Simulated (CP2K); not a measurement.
## Energy of AlNi along an even scaling of the cell

System: AlNi (C2/m, 2 atoms in the cell).
Method: Kohn-Sham DFT of a periodic cell, PBE, GTH-PBE with UZH-TZVP basis (short-range sets on d metals), spin-polarised (CP2K 2026.2).

The 6 runs differ only in the geometry, by an even scaling of the cell at fixed fractional positions. The structure derives from a Materials Project entry.

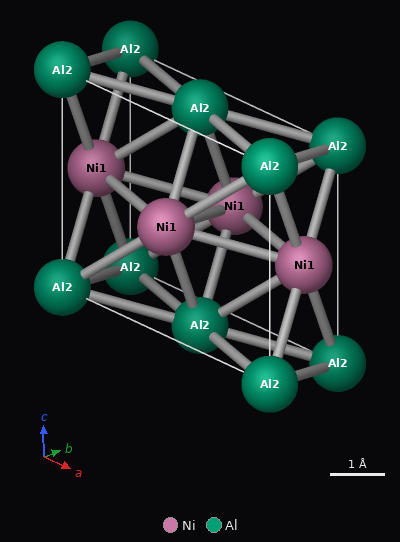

Figure 1. The structure of run 4 (ball-and-stick view of the cell 2 times as large as that of the calculation, set on its symmetry axes, seen slightly off an axis; atoms are numbered from 1 in the order of the input).

**Input of run 4**
```
&GLOBAL
  PROJECT alni_eos
  RUN_TYPE ENERGY_FORCE
  PRINT_LEVEL LOW
&END GLOBAL
&FORCE_EVAL
  METHOD QS
  STRESS_TENSOR ANALYTICAL
  &DFT
    BASIS_SET_FILE_NAME BASIS_MOLOPT_UCL
    BASIS_SET_FILE_NAME BASIS_MOLOPT_UZH
    POTENTIAL_FILE_NAME GTH_POTENTIALS
    UKS T
    MULTIPLICITY 2
    WFN_RESTART_FILE_NAME previous-RESTART.kp
    &MGRID
      CUTOFF 600
      REL_CUTOFF 60
      NGRIDS 5
    &END MGRID
    &QS
      METHOD GPW
      EPS_DEFAULT 1.0E-10
    &END QS
    &KPOINTS
      SCHEME MONKHORST-PACK 11 11 7
      GAMMA_CENTERED T
      SYMMETRY T
      SYMMETRY_BACKEND SPGLIB
    &END KPOINTS
    &SCF
      SCF_GUESS RESTART
      EPS_SCF 1.0E-6
      MAX_SCF 150
      ADDED_MOS 13 14
      CHOLESKY OFF
      EPS_EIGVAL 1.0E-7
      &DIAGONALIZATION ON
        ALGORITHM STANDARD
      &END DIAGONALIZATION
      &MIXING ON
        METHOD PULAY_MIXING
        ALPHA 0.4
        BETA 1.5
        NBUFFER 6
      &END MIXING
      &SMEAR ON
        METHOD FERMI_DIRAC
        ELECTRONIC_TEMPERATURE 580.23
      &END SMEAR
    &END SCF
    &XC
      &XC_FUNCTIONAL PBE
      &END XC_FUNCTIONAL
    &END XC
    &PRINT
      &KPOINTS ON
      &END KPOINTS
      &MULLIKEN ON
      &END MULLIKEN
      &MO ON
        ENERGIES T
        OCCUPATION_NUMBERS T
        &EACH
          QS_SCF 0
        &END EACH
        ADD_LAST NUMERIC
      &END MO
    &END PRINT
  &END DFT
  &SUBSYS
    &CELL
      A 2.7082202084 0.0000000000 0.0000000000
      B 1.2526652258 2.4011011077 0.0000000000
      C -1.1676427562 -0.7078286817 3.9065396629
      PERIODIC XYZ
    &END CELL
    &COORD
      Ni  1.3966213390 0.8466362130 1.9532698315
      Al  0.0000000000 0.0000000000 0.0000000000
    &END COORD
    &KIND Ni
      BASIS_SET TZVP-MOLOPT-SR-GTH-q18
      POTENTIAL GTH-PBE-q18
      MAGNETIZATION 1.0
    &END KIND
    &KIND Al
      BASIS_SET TZVP-MOLOPT-PBE-GTH-q3
      POTENTIAL GTH-PBE-q3
      POTENTIAL_FILE_NAME POTENTIAL_UZH
    &END KIND
    &PRINT
      &ATOMIC_COORDINATES ON
      &END ATOMIC_COORDINATES
      &CELL ON
      &END CELL
    &END PRINT
  &END SUBSYS
  &PRINT
    &FORCES ON
    &END FORCES
    &STRESS_TENSOR ON
    &END STRESS_TENSOR
  &END PRINT
&END FORCE_EVAL
```

Command:
```bash
OMP_NUM_THREADS=1 cp2k.psmp -i alni_eos.inp -o alni_eos.out
```

Lattice vectors (Å) and fractional positions of run 4:
```
   2.708220    0.000000    0.000000
   1.252665    2.401101    0.000000
  -1.167643   -0.707829    3.906540
Ni  0.500000  0.500000  0.500000
Al  0.000000  0.000000  0.000000
```

Run 3 differs from it as follows:
```diff
-      A 2.7082202084 0.0000000000 0.0000000000
-      B 1.2526652258 2.4011011077 0.0000000000
-      C -1.1676427562 -0.7078286817 3.9065396629
+      A 2.6723455179 0.0000000000 0.0000000000
+      B 1.2360716796 2.3692946989 0.0000000000
+      C -1.1521754681 -0.6984523633 3.8547913226
-      Ni  1.3966213390 0.8466362130 1.9532698315
+      Ni  1.3781208647 0.8354211678 1.9273956613
```

**Results, with one run withheld**

| run | volume per atom (Å³) | free energy per atom, from the lowest run given (meV) | pressure (GPa) |
| --- | --- | --- | --- |
| 1 | 11.705 | 33.75 | 12.66 |
| 2 | 11.954 | 17.19 | 8.72 |
| 3 | 12.203 | ? | ? |
| 4 | 12.702 | 0.00 | −0.91 |
| 5 | 12.951 | 2.66 | −3.42 |
| 6 | 13.200 | 9.81 | −5.74 |

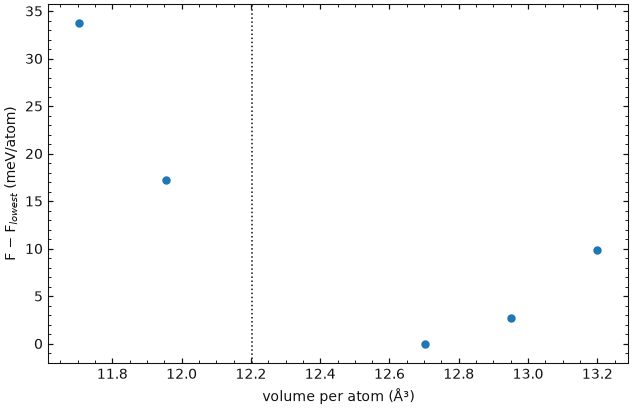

Figure 2. Free energy per atom of the runs given; the dotted line marks run 3.

Estimate the energy of run 3 from the others.

A cubic polynomial in V^(−2/3) (the Birch–Murnaghan form), fitted to the 5 runs given, misses them by at most 0.25 meV per atom. With x = V^(−2/3) − 0.18586 Å⁻², it reads F = 0.50775 + 1111.7 x + 3.6383e+05 x² + 3.8975e+05 x³ (meV per atom). At run 3 it gives 6.49 meV per atom, and the run itself gives 6.26. The slope of the fit gives a pressure −dF/dV of 5.22 GPa there, and the run prints 5.15 GPa. The two needn't agree exactly: the fit is approximate, and the printed stress is taken on a finite basis. The fit has its minimum at 12.636 Å³ per atom, where V d²F/dV² gives 139 GPa. Cell shape and fractional positions are held, so this is the stiffness under even scaling; the relaxed bulk modulus wasn't computed.

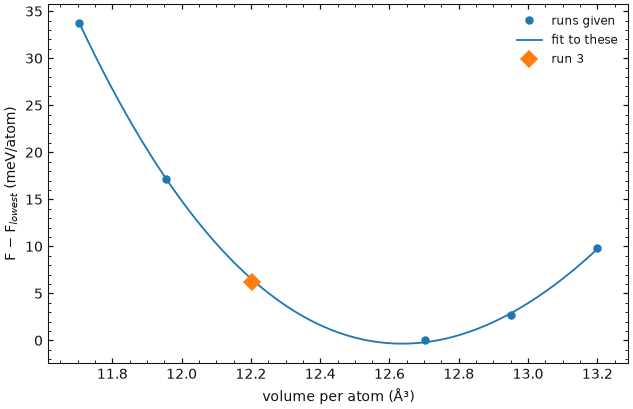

Figure 3. The fit and the withheld run.

**Some lines of the output (run 3)**
```
[...]
 CELL| Volume [angstrom^3]:                                            24.406897
 CELL_REF| Volume [angstrom^3]:                                        24.406897
                        Smear method:                                FERMI_DIRAC
  Step     Update method      Time    Convergence         Total energy    Change
  Fermi energy:                                                 0.38594498925948
  Total energy:                                              -171.41147148289667
  Total energy (extrapolated to T->0):                       -171.41133348631223
 MO| E(Fermi):            0.385945 a.u.         10.502097 eV
```

Run times: 6 timed runs behind this (PBE single point; inputs of 2 atoms) took 2.8 to 3.2 min of wall time each (median 3 min), on one thread of Arm Neoverse V2. The hosts were shared, so the times are rough.
